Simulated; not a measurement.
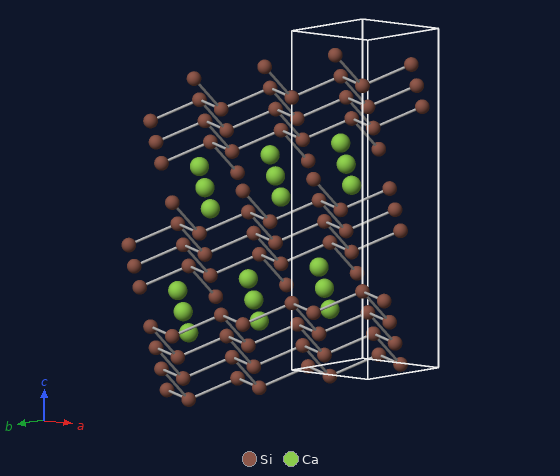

System CaSi2 (space group R-3m, No. 166); source of the atomic positions: the end point of a relaxation at fixed volume with DFT PBE, scalar-relativistic, plane waves, PAW.

Bonds are taken as Si–Si below 2.7 Å; Ca is left out of the net, as the electropositive filling of the structure; no other contact counts. Atoms with one bond or none are removed and atoms with two bonds are replaced by edges, until no such atom is left.

> What kind of net remains, and which atoms are its nodes?

A uninodal 3-connected, two-periodic (layers) net: Si is a 3-connected node.

> Name the underlying net.

It is the hcb net, known from graphene.

> How do the layers lie?

The layers lie parallel to (001).

> Give the first ten terms of the coordination sequence (nodes one, two, three … edges away).

Si: 3, 6, 9, 12, 15, 18, 21, 24, 27, 30.

> How many nodes does the smallest cycle have?

Six.

Time and hardware: the PBE fixed-volume relaxation behind this (3 atoms in its input) needed 42 s on one thread of Arm Neoverse V1, with a peak memory of 0.45 GiB. The host was shared, and the program was a development build.
